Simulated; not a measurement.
## Run report: CHSi$_{6}$, geometry relaxation (part 3 of 3)

CHSi$_{6}$ (slab, 8 atoms in the cell); DFT PBEsol, scalar-relativistic, plane waves, PAW, spin-polarised; cutoff 420 eV, 9×9×1 k-mesh, Gaussian smearing of 0.05 eV, collinear spins. The structure derives from a Materials Project entry. The input holds or restrains some coordinates. It belongs to a series of runs on one base structure; here: CH put at a top Si site.

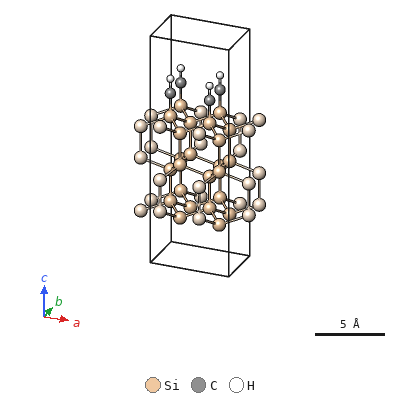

*The geometry at step 3 of the log (ball-and-stick view of the 2 × 2 repeat of the cell, with the vacuum cut short, seen slightly off an axis; neighbours outside the cell are drawn fainter).*

```
WARN: The output density's exchange-correlation potential varies sharply where the density is thin. Do not read a vacuum level from v_tot or v_xc, or from such a field of the output density. On a cell that repeats whose density bears no net charge and no dipole along the vacuum's axis use v_es (v_loc + v_h of the components); under efield.dipole_correction with no amplitude use v_es + v_field, which holds any external_charges[].barrier, or the levels of the report's work_function block, which leave it out; under a non-zero efield.amplitude the vacuum is tilted and has no level; on a cell that repeats and bears such a dipole with no correction it is tilted too, and efield.dipole_correction with no amplitude gives each side of its ramp a level where efield: is served; in a cell that repeats whose density bears a net charge (total_charge, or a fill off its count) it is curved and has none; of a slab under crystal.periodic whose density bears no net charge use v_es, which has a level on each side, short of where the two are joined; of another it falls or rises all the way out and has none; of a slab beside external_charges read slab_vacuum_level instead, which it has where they leave it neutral. The grid or the basis barely resolves most such structure, and the values can differ between equally converged runs; as a rule a tighter scf.convergence.dr2_threshold does not remove it. Where the density itself ripples (under the LDA too) a higher basis.ecutwfc lessens it. The files hold the spikes' plane waves up to the density's cutoff. Files: v_tot_of_output_density and the like, and their columns of v_z.tsv (output.write_potential); v_xc_of_output_density and the like, and their columns of v_comp_z.tsv (output.write_potential_components). Measured: with its Gaussian average of σ = 0.25 Å subtracted twice, the exchange-correlation potential is over 0.1 eV at 190 of the grid points where the equally averaged density (valence and model cores) is under 1e-3 e/Å³, and 0.268 eV at the most among them, at an averaged density of 9.9e-4 e/Å³. The input density's (outcome.potential() and, of a run that writes arrays, v_tot and v_xc) is over 0.1 eV, so measured, at 225 points of its own thin density, 0.700 eV at the most. See output.write_potential in the manual, Limitations
SCF converged after 5 iterations
Magnetization: 0.8460 μB (14.9230 up, 14.0770 down)
Absolute magnetization: 2.5923 μB (∫|ρ↑−ρ↓|, with the PAW one-centre terms)
Spin contamination: 0.8701 ħ² per cell (⟨S²⟩ above its minimum at these occupations)
Per-site moments (μB) at R_I (Å): [(-0.20633784538037991, 0.9684117025591464), (-0.025643909000661887, 0.9684117025591464), (-0.045044570442974906, 0.9683393604399199), (-0.0013558941508378178, 0.9683393604399199), (0.072020825956475, 0.9732501591618291), (-0.009058965445855768, 0.7231547289512339), (0.27826986906510437, 0.4478235270107208), (-0.010096290900589418, 0.4478235270107208)]
Free energy (F): -3985.976551 eV
Harris-Foulkes:  -3985.976551 eV  (|F-HF|=5.22e-8)
Internal energy: -3985.973700 eV  (E = F + TS)
E sigma→0 (E₀):  -3985.975125 eV
Entropy (-TS):   -0.002850 eV (-0.356 meV/atom)
Fermi energy:    -0.290042 eV
Dipole field:    D = 0.035748 V/Å  (p = 0.068133 e·Å, saw-weighted, corrected)
Work function:   Φ+ = 3.7699 eV   Φ− = 4.7430 eV
Levels:          The Fermi level and band energies are counted from a zero that moves with the ramp; work functions are not
--- Per-component energies (eV) ---
  E_band       = -161.503176
  E_kinetic    = 339.165840
  E_local      = -9844.876807  (includes V_loc(G=0)·N_el)
  E_nonlocal   = 185.708969
  E_hartree    = 4763.135312
  E_xc         = -380.946399
  E_vxc        = -346.772426  (∫ρ·V_xc dr)
  E_paw        = -3088.818518  (= ΣΔE_a)
  E_vpaw       = -21.468255  (= ΣTr[D̂ρ^β])
  E_aug_tail   = -0.001242  (compensation charges beyond the density's cutoff)
  E_efield     = 0.001218  (sawtooth field / dipole correction)
  E_vefield    = 0.480485  (∫n·V_field dr)
  E_ewald      = 4040.447463
  E_core_change = 0.210464  (= ΣΔE_core)
  E_smearing   = -0.002850  (= −TS)
  E_closure    = 0.000000  (closes the sum)
  Σ components = -3985.976551   (vs F -3985.976551, Δ=0.00e0)
--- Forces (eV/Å), atoms counted from 1 ---
  atom   1  Si     0.00000000     0.00000000     0.41804224
  atom   2  Si     0.00000000    -0.00000000    -0.58854071
  atom   3  Si    -0.00000000    -0.00000000     0.16257257
  atom   4  Si     0.00000000     0.00000000    -0.01053660
  atom   5  Si     0.00000000     0.00000000     0.01655082
  atom   6  Si    -0.00000000    -0.00000000     0.01942234
  atom   7  C      0.00000000     0.00000000    -0.01603391
  atom   8  H      0.00000000     0.00000000    -0.00149606
  max |Σ_I F_I| component: 1.93e-5 eV/Å
--- Band table (eV; the first three rows and the last of 24) ---
  k-point 0 ↑: bands = ["-12.9800", "-11.9372", "-10.9508", "-10.1896", "-7.2015", "-5.5058", "-3.0378", "-1.9455", "-1.9455", "-1.2711", "-1.2711", "-0.4784", "-0.4784", "0.0616", "0.1343", "0.1343", "1.1125", "1.7331", "2.3173", "2.3173", "2.9044", "2.9537", "3.1927"]
  k-point 1 ↑: bands = ["-12.9042", "-11.8041", "-10.8280", "-10.0641", "-7.1644", "-5.4669", "-3.0780", "-2.6980", "-2.1692", "-2.1269", "-1.5210", "-1.3369", "-0.7188", "-0.6154", "-0.0229", "0.2070", "1.5878", "2.1425", "2.5877", "2.7824", "2.9536", "3.1632", "3.4375"]
  k-point 2 ↑: bands = ["-12.7079", "-11.4094", "-10.4662", "-9.6856", "-7.1160", "-5.5216", "-4.1610", "-3.6637", "-3.3429", "-2.5330", "-2.4501", "-1.9907", "-1.2899", "-1.1932", "-0.2948", "0.1605", "1.1457", "1.8522", "2.6394", "2.9111", "3.6040", "3.6657", "3.9760"]
  k-point 11 ↓: bands = ["-10.8992", "-9.0739", "-9.0644", "-8.0422", "-7.8501", "-7.0771", "-7.0596", "-5.1787", "-4.7842", "-4.5325", "-3.8517", "-3.2462", "-2.8713", "-0.9589", "-0.1568", "0.2794", "1.7578", "2.2506", "3.6206", "3.9234", "4.5877", "5.4057", "5.7104"]
--- Relaxed structure (5 steps of the walk, 5 accepted, 0 SCFs on fresh bases) ---
  F+E_penalty+E_count = -3985.97655054 eV   max|allowed force component| = 1.942e-2 eV/Å
  atoms:
    - { symbol: Si, position: [0.6666666666666667, 0.33333333333333337, 0.3122574066] }
    - { symbol: Si, position: [0.33333333333333337, 0.6666666666666667, 0.3415299164] }
    - { symbol: Si, position: [0.33333333333333337, 0.6666666666666667, 0.4284226886] }
    - { symbol: Si, position: [0.6666666666666667, 0.33333333333333337, 0.45767621142911574] }
    - { symbol: Si, position: [0.6666666666666667, 0.33333333333333337, 0.5443513117791546] }
    - { symbol: Si, position: [0.33333333333333337, 0.6666666666666667, 0.5750159996473422] }
    - { symbol: C, position: [0.33333333333333337, 0.6666666666666667, 0.6394182585223199] }
    - { symbol: H, position: [0.33333333333333337, 0.6666666666666667, 0.6793002444407095] }
--- Löwdin populations: 8 sites ---
  site symbol       q [e]    m [muB]
     0     Si      3.9409    -0.6714
     1     Si      3.9768     0.0051
     2     Si      3.9507    -0.1046
     3     Si      3.9643    -0.0014
     4     Si      3.9863     0.1741
     5     Si      3.6240    -0.1088
     6      C      4.4440     1.5804
     7      H      0.7617    -0.0404
  spilling = 0.012116 (of n_electrons = 29.000000)
```

File populations.tsv
```
# site	symbol	l	j	q_up	q_dn
# orbitals = lowdin
# n_electrons = 29.000000
# spilling = 0.012116
0	Si	0_3S	-	0.625065	0.707159
0	Si	1_3P	-	1.009681	1.599029
1	Si	0_3S	-	0.596166	0.593094
1	Si	1_3P	-	1.394776	1.392729
2	Si	0_3S	-	0.593901	0.613603
2	Si	1_3P	-	1.329171	1.414042
3	Si	0_3S	-	0.592891	0.597593
3	Si	1_3P	-	1.388559	1.385223
4	Si	0_3S	-	0.635019	0.598880
4	Si	1_3P	-	1.445171	1.307234
5	Si	0_3S	-	0.529266	0.543012
5	Si	1_3P	-	1.228329	1.323363
6	C	0_2S	-	0.647109	0.589724
6	C	1_2P	-	2.365077	0.842048
7	H	0_1S	-	0.360652	0.401055
```

Trajectory as extended XYZ (Å, eV, eV/Å), 5 frames, from step=1 to step=5
```
8
Lattice="3.8249 0.0000 0.0000 -1.9124 3.3125 0.0000 0.0000 0.0000 27.2211" Properties=species:S:1:pos:R:3:forces:R:3 step=1 energy=-3985.77728
Si    1.9124    1.1041    8.5000    0.0000   0.0000   0.3984
Si    0.0000    2.2083    9.2968    0.0000   0.0000  -0.5829
Si    0.0000    2.2083   11.6622    0.0000   0.0000  -0.0648
Si    1.9124    1.1041   12.4243    0.0000   0.0000   0.3132
Si    1.9124    1.1041   14.8176    0.0000   0.0000  -0.8300
Si    0.0000    2.2083   15.4882    0.0000   0.0000   2.5981
C     0.0000    2.2083   17.3682    0.0000   0.0000  -1.4537
H     0.0000    2.2083   18.4682    0.0000   0.0000  -0.3790
8
Lattice="3.8249 0.0000 0.0000 -1.9124 3.3125 0.0000 0.0000 0.0000 27.2211" Properties=species:S:1:pos:R:3:forces:R:3 step=2 energy=-3985.92498
Si    1.9124    1.1041    8.5000    0.0000   0.0000   0.4074
Si    0.0000    2.2083    9.2968    0.0000   0.0000  -0.5626
Si    0.0000    2.2083   11.6622    0.0000   0.0000   0.1490
Si    1.9124    1.1041   12.4570    0.0000   0.0000   0.1450
Si    1.9124    1.1041   14.8401    0.0000   0.0000  -0.3117
Si    0.0000    2.2083   15.6220    0.0000   0.0000   1.4138
C     0.0000    2.2083   17.4451    0.0000   0.0000  -1.0932
H     0.0000    2.2083   18.5365    0.0000   0.0000  -0.1499
8
Lattice="3.8249 0.0000 0.0000 -1.9124 3.3125 0.0000 0.0000 0.0000 27.2211" Properties=species:S:1:pos:R:3:forces:R:3 step=3 energy=-3985.96399
Si    1.9124    1.1041    8.5000    0.0000   0.0000   0.4176
Si    0.0000    2.2083    9.2968    0.0000   0.0000  -0.6001
Si    0.0000    2.2083   11.6622    0.0000   0.0000   0.1339
Si    1.9124    1.1041   12.4556    0.0000   0.0000  -0.0645
Si    1.9124    1.1041   14.8061    0.0000   0.0000  -0.0532
Si    0.0000    2.2083   15.6321    0.0000   0.0000  -0.5890
C     0.0000    2.2083   17.3540    0.0000   0.0000   0.7654
H     0.0000    2.2083   18.4393    0.0000   0.0000  -0.0084
8
Lattice="3.8249 0.0000 0.0000 -1.9124 3.3125 0.0000 0.0000 0.0000 27.2211" Properties=species:S:1:pos:R:3:forces:R:3 step=4 energy=-3985.97654
Si    1.9124    1.1041    8.5000    0.0000   0.0000   0.4171
Si    0.0000    2.2083    9.2968    0.0000   0.0000  -0.5888
Si    0.0000    2.2083   11.6622    0.0000   0.0000   0.1629
Si    1.9124    1.1041   12.4585    0.0000   0.0000  -0.0107
Si    1.9124    1.1041   14.8179    0.0000   0.0000   0.0156
Si    0.0000    2.2083   15.6526    0.0000   0.0000   0.0250
C     0.0000    2.2083   17.4057    0.0000   0.0000  -0.0188
H     0.0000    2.2083   18.4913    0.0000   0.0000  -0.0021
8
Lattice="3.8249 0.0000 0.0000 -1.9124 3.3125 0.0000 0.0000 0.0000 27.2211" Properties=species:S:1:pos:R:3:forces:R:3 step=5 energy=-3985.97655
Si    1.9124    1.1041    8.5000    0.0000   0.0000   0.4180
Si    0.0000    2.2083    9.2968    0.0000   0.0000  -0.5885
Si    0.0000    2.2083   11.6622    0.0000   0.0000   0.1626
Si    1.9124    1.1041   12.4585    0.0000   0.0000  -0.0105
Si    1.9124    1.1041   14.8179    0.0000   0.0000   0.0166
Si    0.0000    2.2083   15.6526    0.0000   0.0000   0.0194
C     0.0000    2.2083   17.4057    0.0000   0.0000  -0.0160
H     0.0000    2.2083   18.4913    0.0000   0.0000  -0.0015
```

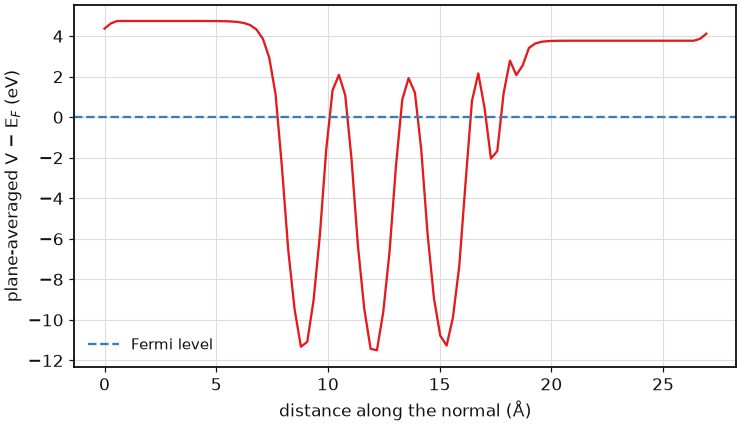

*Plane average of the electrostatic potential energy of an electron across the cell, from the Fermi level.*

The vacuum level lies 3.77 eV above the Fermi level on the upper side and 4.74 eV on the lower.

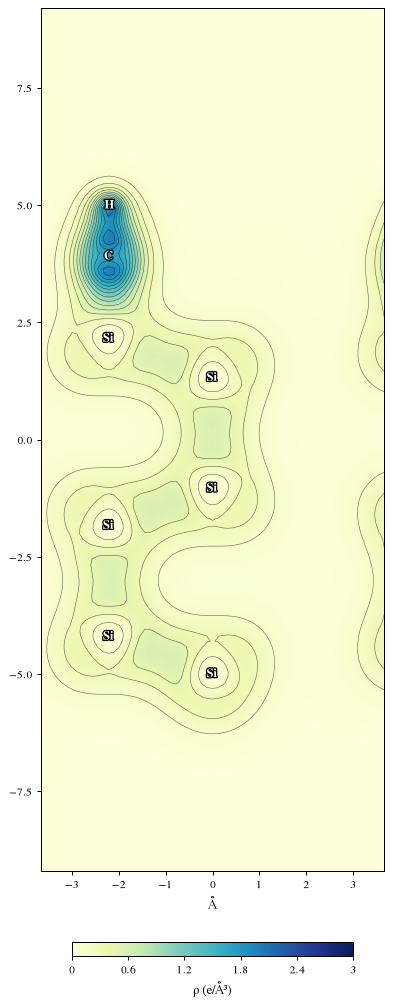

*Valence electron density on the (110) plane of the calculation cell, a cut from vacuum to vacuum.*

C–H (1.09 Å): ρ at the midpoint is about 2 e/Å³. Si–C (1.75 Å): ρ at the midpoint is about 1 e/Å³. Si–Si (2.35 Å): ρ is about 0.57 e/Å³ halfway, a local maximum along the line. The density dies away to nearly zero in the vacuum. The fields are those of the smooth PAW valence density.

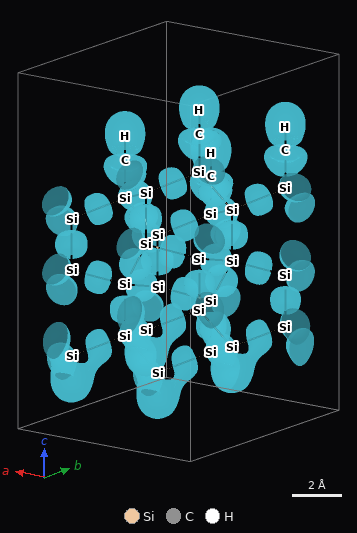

*Isosurface of the ELF at 0.8 (cyan), seen at an oblique angle. Only the valence region is drawn (cores and ρ < 0.01 e/Å³ removed). Sticks mark near contacts.*

Along the contacts the grid gives the following. C–H (1.09 Å): the ELF climbs to about 1 towards the hydrogen, as it does in any bond to H; a covalent bond by its length.

The run was set up as follows.

Input file
```yaml
crystal:
  lattice:
    - [3.824888353, 0.0, 0.0]
    - [-1.9124441765, 3.3124504803, 0.0]
    - [0.0, 0.0, 27.2211317404]
  atoms:
    - { symbol: Si, position: [0.6666666667, 0.3333333333, 0.3122574066] }
    - { symbol: Si, position: [0.3333333333, 0.6666666667, 0.3415299164] }
    - { symbol: Si, position: [0.3333333333, 0.6666666667, 0.4284226886] }
    - { symbol: Si, position: [0.6666666667, 0.3333333333, 0.4564202393] }
    - { symbol: Si, position: [0.6666666667, 0.3333333333, 0.5443410654] }
    - { symbol: Si, position: [0.3333333333, 0.6666666667, 0.5689762193] }
    - { symbol: C, position: [0.3333333333, 0.6666666667, 0.6380402104], spin: 1.0 }
    - { symbol: H, position: [0.3333333333, 0.6666666667, 0.6784499924] }
basis:
  ecutwfc: 420
kpoints:
  mp_grid: { grid: [9, 9, 1] }
hamiltonian:
  xc: pbesol
scf:
  occupations: { method: gaussian, width: 0.05 }
output:
  forces: true
  eigenvalues: true
  populations: true
  write_density: true
  write_potential: true
  elf: true
  volumetric_format: npy
magnetization:
  spin_polarized: true
relax:
  adjacent_minimum: "off"
  f_tol: 0.03
  max_steps: 70
  constraints: [{ sites: [0, 1, 2] }]
efield:
  axis: 3
  dipole_correction: true
  ramp_width: 0.04
```

Launched with:
```bash
dft run input.yaml --threads 1 --pin off --max-ram 2560MiB --backend cpu --events-out ev --progress --plain --runs-dir out
```

Results in brief

- outcome: converged under the restraints of the input
- electrons treated: 29
- free energy: −3985.9766 eV
- work function, top face: 3.77 eV
- work function, bottom face: 4.74 eV
- Fermi energy: −0.290 eV
- gap on the k-point mesh: none (metallic)
- net moment of the cell: 0.85 μB
- integrated absolute moment: 2.59 μB
- final volume: 344.89 Å³
- work function (upper face): 3.77 eV
- largest force (length of the vector) at the end, held atoms and coordinates included: 0.589 eV/Å
- hardware: 1 thread of Intel Xeon (Sapphire Rapids), 64 GiB of memory available, shared host
- wall time: 1.7 min
- peak memory: 0.65 GiB

Warnings of the run: the exchange-correlation potential is rough where the density is thin.
